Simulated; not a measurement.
Al2Cu

Input file:

```
crystal:
  lattice:
    - [0.0, 0.0, 5.726027311]
    - [-4.0492631027, 4.0492631027, 0.0]
    - [-4.0492631027, -4.0492631027, 0.0]
  atoms:
    - { symbol: Al, position: [0.2701646598, 0.7701646598, 0.2701646598] }
    - { symbol: Al, position: [0.75, 0.25, 0.25] }
    - { symbol: Al, position: [0.25, 0.25, 0.75] }
    - { symbol: Al, position: [0.75, 0.75, 0.75] }
    - { symbol: Al, position: [0.25, 0.25, 0.25] }
    - { symbol: Al, position: [0.75, 0.75, 0.25] }
    - { symbol: Al, position: [0.25, 0.75, 0.75] }
    - { symbol: Al, position: [0.75, 0.25, 0.75] }
    - { symbol: Cu, position: [0.0, 0.5, 0.0] }
    - { symbol: Cu, position: [0.5, 0.0, 0.0] }
    - { symbol: Cu, position: [0.0, 0.0, 0.5] }
    - { symbol: Cu, position: [0.5, 0.5, 0.5] }
basis:
  ecutwfc: 420
kpoints:
  mp_grid: { grid: [8, 8, 8] }
hamiltonian:
  xc: pbesol
scf:
  occupations: { method: gaussian, width: 0.15 }
output:
  forces: true
  stress: true
  eigenvalues: true
  write_density: true
  write_potential: true
  elf: true
  volumetric_format: npy
```

Command:

```sh
dft run input.yaml --threads 1 --pin off --max-ram 2560MiB --backend cpu --events-out ev --progress --plain --runs-dir out
```

Below, planes, directions and counts refer to the conventional cell (a = 8.10 Å, b = 8.10 Å, c = 9.92 Å, α = 90.00°, β = 90.00°, γ = 120.00°).

Space group R3m (the run itself found Cm); a structure from a database of computed crystals, not necessarily the ambient phase; changed on purpose from its base cell (atom 1 (Al) moved -0.200 A towards its neighbour atom 9 (Cu) at 2.480 A); not relaxed (largest force 1.1 eV/Å); computed without spin polarisation.

Theory: DFT PBEsol, scalar-relativistic, plane waves, PAW.

The density is the valence pseudo-density of a PAW calculation; it isn't the true density close to the nuclei.

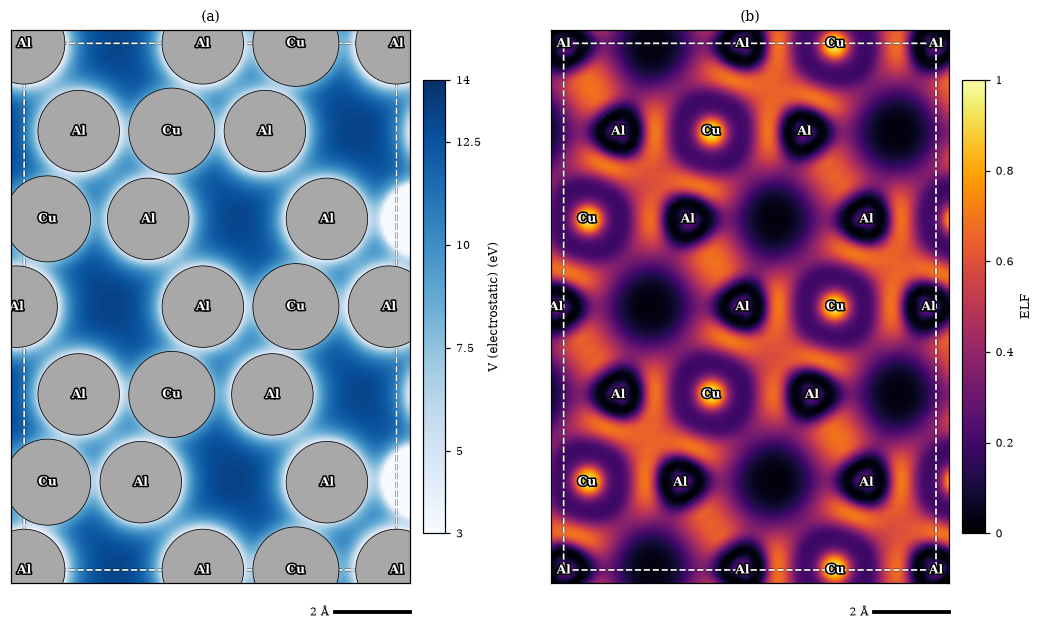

Figure 1. (a) electrostatic potential energy of an electron; (b) ELF on the (110) plane of the conventional cell. Grey discs cover the atomic cores in the potential map.

Question: What do the fields say about this system?

Answer: The section cuts through Al and Cu sites.
Al–Cu (2.42 Å): the ELF peaks at about 0.70 between the atoms.
Al–Al (2.75 Å): the ELF peaks at about 0.70 between the atoms.
Al–Cu (2.48 Å): the ELF peaks at about 0.70 between the atoms.
Al–Cu (2.68 Å): the ELF peaks at about 0.70 between the atoms.
The features right at Cu lie inside the PAW spheres, where the map follows smoothed inner orbitals and isn't to be read closely.
Outside the cores the potential energy rises away from the atoms and is highest about 2.3 Å from the nearest atoms; its zero is arbitrary.

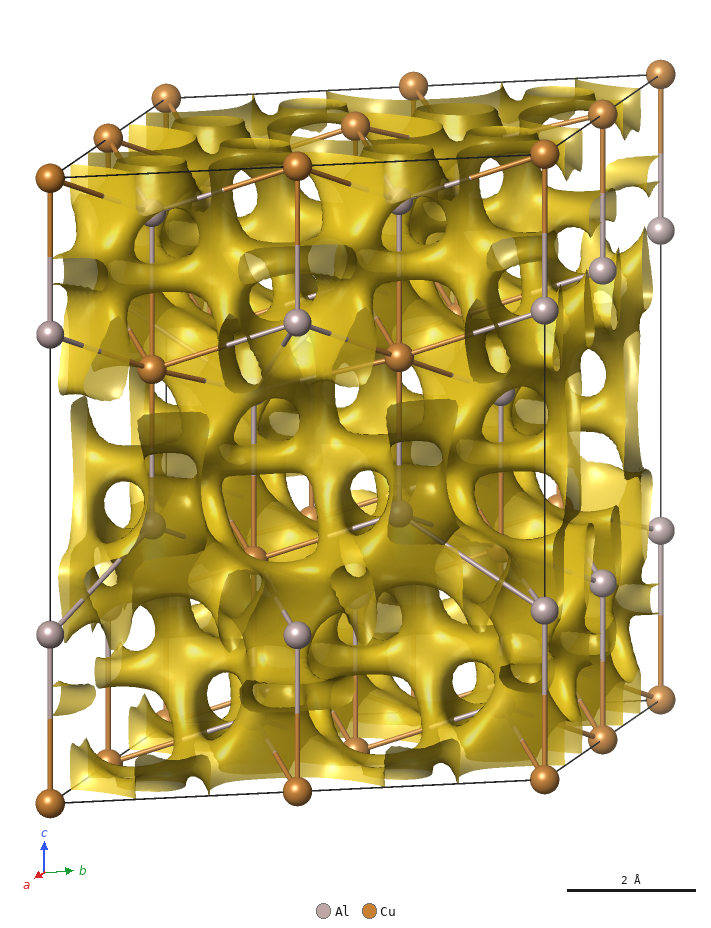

Figure 2. Isosurface of the ELF at 0.55 (yellow), seen slightly off an axis. Core shells and regions of very low density are left out. Sticks mark near contacts.

Question: Describe the localisation domains.

Answer: The ELF exceeds this value in one network that runs through the whole crystal, counted in one cell of 36 atoms. Regions shared between cells count once.

Question: Metal or insulator at this level of theory?

Answer: It is metallic or semimetallic at this level of theory: no gap opens.

The PBEsol single point behind this (12 atoms in its input) needed 65 s of wall time on one thread of AMD EPYC 9R45 (Zen 5), with a peak memory of 1.3 GiB. The host was shared, and the program was a development build.
